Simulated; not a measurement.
Nb

Input

```
crystal:
  lattice:
    - [-1.66395, 1.66395, 1.66395]
    - [1.66395, -1.66395, 1.66395]
    - [1.66395, 1.66395, -1.66395]
  atoms:
    - { symbol: Nb, position: [0.0, 0.0, 0.0] }
hamiltonian:
  xc: pbe
  pseudopotentials: { kind: paw }
kpoints:
  mp_grid: { grid: [11, 11, 11] }
  band_path:
    path:
      - [[0.0, 0.0, 0.0], [0.5, -0.5, 0.5], [0.0, 0.0, 0.5], [0.0, 0.0, 0.0], [0.25, 0.25, 0.25], [0.5, -0.5, 0.5]]
      - [[0.25, 0.25, 0.25], [0.0, 0.0, 0.5]]
    npoints: 14
scf:
  occupations: { method: fermi_dirac, width: 0.05 }
  n_extra_bands: 6
output:
  forces: true
  stress: true
  eigenvalues: true
  fatbands: false
  write_density: true
  write_potential: true
  elf: true
  volumetric_format: npy
```

Run with:

```sh
dft run input.yaml --threads 2 --pin off --max-ram 5632MiB --backend cpu --events-out ev --progress --plain --runs-dir out
```

Below, planes, directions and counts refer to the conventional cell (a = 3.33 Å, b = 3.33 Å, c = 3.33 Å, α = 90.00°, β = 90.00°, γ = 90.00°).

Space group Im-3m.

Computed with Kohn-Sham DFT of a periodic cell, PBE, built-in PAW.

Q: What can the converged valence pseudo-density and electron localisation function tell about the bonding?

A: Nb–Nb (2.88 Å): the density is about 0.28 e/Å³ at the midpoint; the ELF is about 0.25 at the midpoint: no localised pair shows between them.

Q: Does the calculation give a band gap?

A: It has no gap at the Fermi level in this calculation.

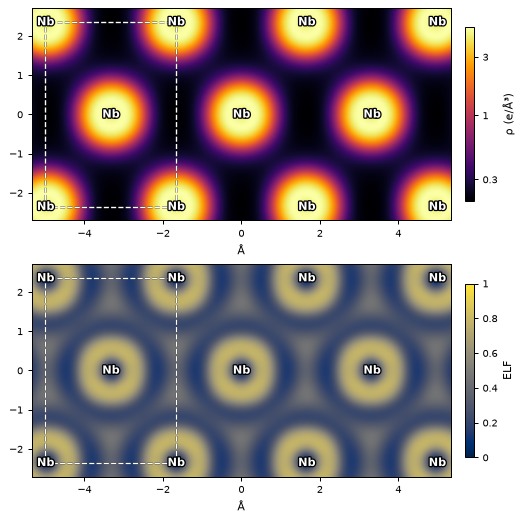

Computed valence pseudo-density and electron localisation function on the (011) plane of the conventional cell, in this order. 

In a PAW calculation such maps are meaningful between the atoms, not at the nuclei.

Run time: the PBE band structure behind this took 1.3 s of wall time on 2 threads of Intel Xeon at 2.7 GHz, with a peak memory of 0.29 GiB. The host was shared with other jobs. The program was a development build.
